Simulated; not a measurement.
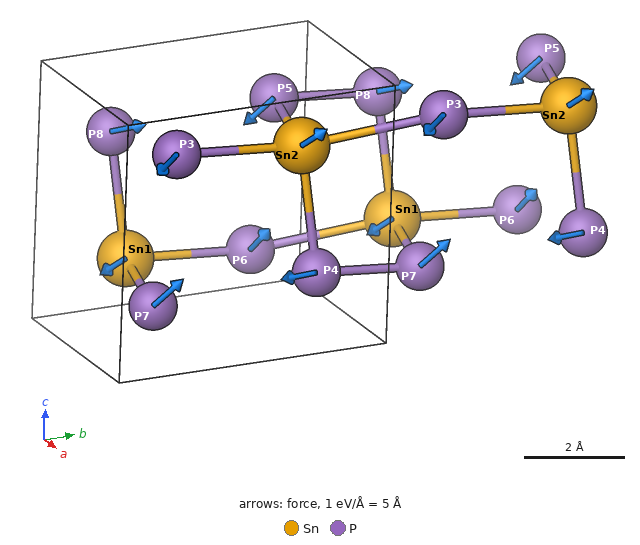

Starting geometry of crystalline SnP3 (set up in R-3m) with the computed forces as blue arrows. A ball-and-stick model of the cell of the calculation, repeated 1 × 2 × 1 with one cell outlined, seen slightly off an axis.

Method: DFT PBE, scalar-relativistic, plane waves, PAW.

Input file:
```yaml
crystal:
  lattice:
    - [3.6892503374, 2.1299896754, 3.50417]
    - [-3.6892503374, 2.1299896754, 3.50417]
    - [0.0, -4.2599793508, 3.50417]
  atoms:
    - { symbol: Sn, position: [0.2576, 0.2576, 0.2576] }
    - { symbol: Sn, position: [0.7424, 0.7424, 0.7424] }
    - { symbol: P, position: [0.7967, 0.255, 0.7967] }
    - { symbol: P, position: [0.7967, 0.7967, 0.255] }
    - { symbol: P, position: [0.255, 0.7967, 0.7967] }
    - { symbol: P, position: [0.2033, 0.745, 0.2033] }
    - { symbol: P, position: [0.745, 0.2033, 0.2033] }
    - { symbol: P, position: [0.2033, 0.2033, 0.745] }
basis:
  ecutwfc: 420
kpoints:
  mp_grid: { grid: [6, 6, 6] }
hamiltonian:
  xc: pbe
scf:
  occupations: { method: gaussian, width: 0.1 }
output:
  forces: true
  stress: true
  eigenvalues: true
relax:
  adjacent_minimum: "off"
  f_tol: 0.005
  max_steps: 80
  cell: { stress_tol: 0.05 }
```

Command:
```bash
dft run input.yaml --threads 4 --pin off --max-ram 9216MiB --backend cpu --events-out ev --progress --plain --runs-dir out
```

Q: Is this structure relaxed? If not, where do the atoms go?

A: It isn't relaxed: the largest force vector, on P atoms, is 0.18 eV/Å. The final displacements have little in common with the starting forces (cosine between the two patterns −0.19). The largest moves relative to the cell, 0.043 Å, are those of Sn1 and Sn2. Sn2 goes along [1 1 1]. By element the largest moves are Sn 0.043 Å, P 0.022 Å. The volume changes by +4.8 %, with a = b = c 5.516 → 5.611 Å (+1.7 %), α 84.0° → 83.1°, β 84.0° → 83.1°, γ 84.0° → 83.1°. Some distances before and after: Sn1–P6 2.924 → 2.971 Å, Sn1–P6 (another image) 2.662 → 2.706 Å, P3–P7 2.223 → 2.236 Å. The space group stays R-3m (No. 166). Over 5 accepted moves (7 points after the start) the energy falls by 58.4 meV per cell of the calculation. The largest force component goes from 0.17 to 0.00069 eV/Å. The pressure goes from 2.66 to 0.01 GPa. The line search rejected the trial step at point 5 of the run, counted from 0. At 1 point the geometry stayed and the basis and grid were re-selected for the new cell (energy shift of 2.0 meV per cell of the calculation at most each time).

Cost: a run of the PBE cell relaxation behind this (8 atoms in its input) took 30 s of wall time on 4 threads of Arm Neoverse V1, with a peak memory of 0.6 GiB. The host was shared with other jobs. The program was a development build.
